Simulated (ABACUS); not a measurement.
## Energy of HgTe along an even scaling of the cell

System: HgTe (F-43m, 2 atoms in the cell).
Method: Kohn-Sham DFT of a periodic cell, PBEsol, PseudoDojo NC SR 0.4.1 PBEsol standard, no spin polarisation (ABACUS 3.10.1).

The 7 runs differ only in the geometry, by an even scaling of the cell at fixed fractional positions. The structure derives from an entry of the Crystallography Open Database.

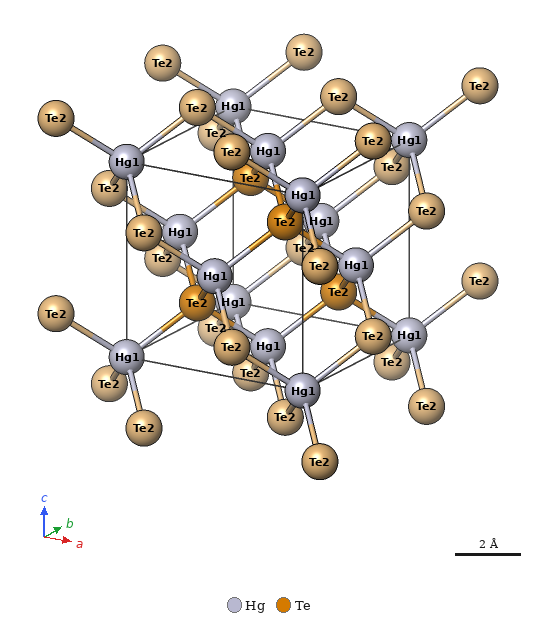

Figure 1. The structure of run 4 (ball-and-stick view of the cell 4 times as large as that of the calculation, set on its symmetry axes, seen at an oblique angle; neighbours outside the cell are drawn fainter; atoms are numbered from 1 in the order of the input). An atom can appear more than once, as a periodic image.

**Input of run 4**
```
INPUT_PARAMETERS
suffix              HgTe
calculation         scf
basis_type          pw
pseudo_dir          ./
symmetry            1
dft_functional      pbesol
ecutwfc             83
pseudo_rcut         7
nspin               1
nbands              22
ks_solver           dav
smearing_method     fd
smearing_sigma      0.00367493
scf_thr             1e-08
scf_nmax            100
mixing_type         broyden
mixing_beta         0.7
cal_force           1
cal_stress          1
kpar                4
```

**File STRU of run 4**
```
ATOMIC_SPECIES
Hg 200.5920 Hg.upf
Te 127.6000 Te.upf

LATTICE_CONSTANT
1.8897261246

LATTICE_VECTORS
0.0000000000 3.2145000000 3.2145000000
3.2145000000 0.0000000000 3.2145000000
3.2145000000 3.2145000000 0.0000000000

ATOMIC_POSITIONS
Direct

Hg
0.0
1
0.0000000000 0.0000000000 0.0000000000 1 1 1

Te
0.0
1
0.7500000000 0.7500000000 0.7500000000 1 1 1
```

**File KPT of run 4**
```
K_POINTS
0
Gamma
7 7 7 0 0 0
```

Command:
```bash
OMP_NUM_THREADS=1 mpirun -np 4 abacus > log
```

Lattice vectors (Å) and fractional positions of run 4:
```
   0.000000    3.214500    3.214500
   3.214500    0.000000    3.214500
   3.214500    3.214500    0.000000
Hg  0.000000  0.000000  0.000000
Te  0.750000  0.750000  0.750000
```

Run 5 differs from it as follows:
```diff
-0.0000000000 3.2145000000 3.2145000000
-3.2145000000 0.0000000000 3.2145000000
-3.2145000000 3.2145000000 0.0000000000
+0.0000000000 3.2357886999 3.2357886999
+3.2357886999 0.0000000000 3.2357886999
+3.2357886999 3.2357886999 0.0000000000
```

**Results, with one run withheld**

| run | volume per atom (Å³) | free energy per atom, from the lowest run given (meV) | pressure (GPa) |
| --- | --- | --- | --- |
| 1 | 31.223 | 51.91 | 5.54 |
| 2 | 31.887 | 31.84 | 4.15 |
| 3 | 32.551 | 17.19 | 2.92 |
| 4 | 33.215 | 7.35 | 1.83 |
| 5 | 33.880 | ? | ? |
| 6 | 34.544 | 0.00 | −0.02 |
| 7 | 35.208 | 1.59 | −0.78 |

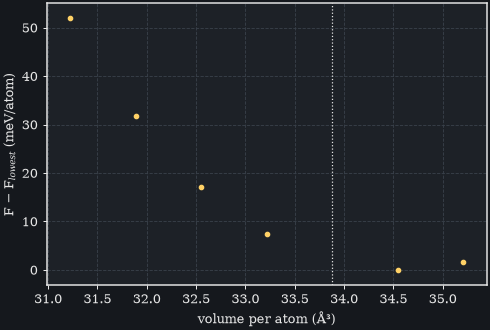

Figure 2. Free energy per atom of the runs given; the dotted line marks run 5.

What should run 5 give?

A cubic polynomial in V^(−2/3) (the Birch–Murnaghan form), fitted to the 6 runs given, misses them by under 0.01 meV per atom. With x = V^(−2/3) − 0.09709 Å⁻², it reads F = 9.3104 + 6662.3 x + 1.2121e+06 x² + 7.2364e+06 x³ (meV per atom). At run 5 it gives 1.77 meV per atom, and the run itself gives 1.78. The slope of the fit gives a pressure −dF/dV of 0.87 GPa there, and the run prints 0.86 GPa. The fit has its minimum at 34.549 Å³ per atom, where V d²F/dV² gives 42.2 GPa: the bulk modulus at this level, since symmetry fixes the shape and the positions.

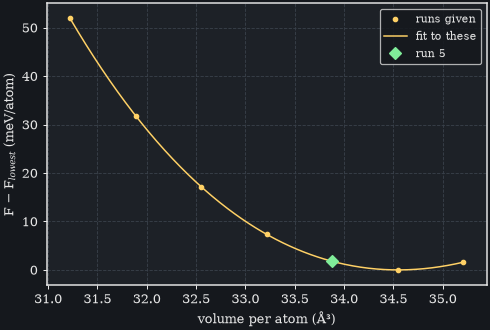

Figure 3. The fit and the withheld run.

**Some lines of the output (run 5)**
```
[...]
                          Volume (Bohr^3) = 457.264
                             Volume (A^3) = 67.7595
 E_Fermi        0.6393578634         8.6989100032
 E_Fermi        0.6403661987         8.7126291093
 E_Fermi        0.6406331608         8.7162613140
 E_Fermi        0.6400967135         8.7089625745
 E_Fermi        0.6401263646         8.7093659990
 E_Fermi        0.6401429715         8.7095919465
 E_KS(sigma->0) -542.4836610697      -7380.8688624492
 E_Fermi        0.6401442489         8.7096093275
 final etot is -7380.8692154 eV
 EFERMI = 8.7096093275 eV
 TOTAL-PRESSURE: 8.579472 KBAR
 !FINAL_ETOT_IS -7380.8692154377495172 eV
```

Notes: Spin–orbit coupling is left out, which matters for Hg.

Run times: 7 timed runs behind this (PBEsol equation of state; inputs of 2 atoms) took 12 to 15 s of wall time each (median 12 s), on 4 MPI ranks of Intel Xeon Platinum 8559C (Emerald Rapids). The hosts were shared with other jobs.
